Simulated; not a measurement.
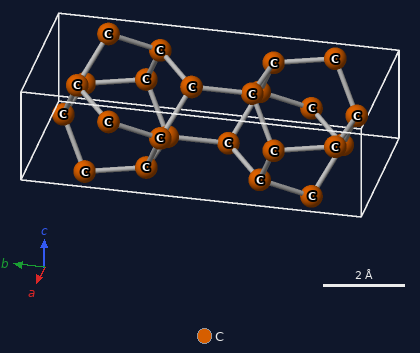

Lattice vibrations of a crystal of C, at the zone centre. A ball-and-stick model of the conventional cell (2 times the calculation's cell), seen from a free direction. Lengths and directions refer to the drawn axes.

Theory: DFT LDA, scalar-relativistic, plane waves, PAW.

The input:
```yaml
crystal:
  lattice:
    - [2.103272762, -4.3337146136, 0.0]
    - [2.103272762, 4.3337146136, 0.0]
    - [0.0, 0.0, 2.4856616114]
  atoms:
    - { symbol: C, position: [0.6482879639, 0.9815881366, 0.0] }
    - { symbol: C, position: [0.3517120361, 0.0184118634, 0.0] }
    - { symbol: C, position: [0.0184118634, 0.3517120361, 0.0] }
    - { symbol: C, position: [0.9815881366, 0.6482879639, 0.0] }
    - { symbol: C, position: [0.4045540954, 0.2260768148, 0.5] }
    - { symbol: C, position: [0.5954459046, 0.7739231852, 0.5] }
    - { symbol: C, position: [0.7739231852, 0.5954459046, 0.5] }
    - { symbol: C, position: [0.2260768148, 0.4045540954, 0.5] }
basis:
  ecutwfc: 420
kpoints:
  mp_grid: { grid: [6, 6, 10] }
hamiltonian:
  xc: lda
scf:
  occupations: { method: gaussian, width: 0.05 }
output:
  eigenvalues: true
phonons:
  method: fd
  supercell: [1, 1, 1]
  amplitude: 0.02
  eigenvectors: true
  dielectric: false
```

Launched with:
```bash
dft run input.yaml --threads 2 --pin off --max-ram 5120MiB --backend cpu --events-out ev --progress --plain --runs-dir out
```

Frequencies are those without the non-analytic (LO–TO) term.

Give the spectrum at this point.

The calculation's cell holds 8 atoms, so there are 21 optical modes, in 20 levels. No level is unstable.

```csv
level,symmetry,frequency (cm⁻¹),activity
1,B₃g,519,Raman-active
2,B₁g,567,Raman-active
3,B₂g,664,Raman-active
4,A_u,673,silent
5,B₃u,778,infrared-active
6,B₁g,909,Raman-active
7,two close modes,984,not assigned
8,B₃u,1002,infrared-active
9,A_g,1059,Raman-active
10,B₂u,1076,infrared-active
11,B₁u,1130,infrared-active
12,B₁g,1178,Raman-active
13,A_g,1188,Raman-active
14,B₂u,1236,infrared-active
15,B₃g,1253,Raman-active
16,B₂g,1285,Raman-active
17,B₁g,1293,Raman-active
18,B₃u,1296,infrared-active
19,A_g,1322,Raman-active
20,A_u,1325,silent
```

The displacement patterns (one member of each degenerate set), 6 of the levels:

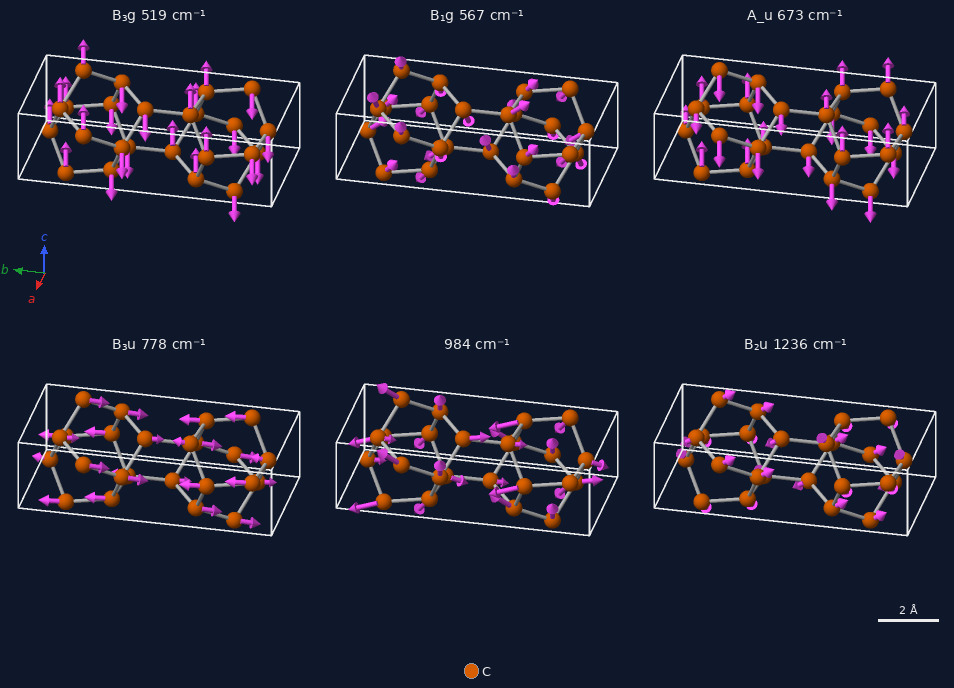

Run time: the LDA phonon run behind this needed 2.2 min of wall time on 2 threads of Intel Xeon at 2.5 GHz (Skylake/Cascade Lake), with a peak memory of 0.54 GiB. The host was shared, so the time is rough. The program was a development build.
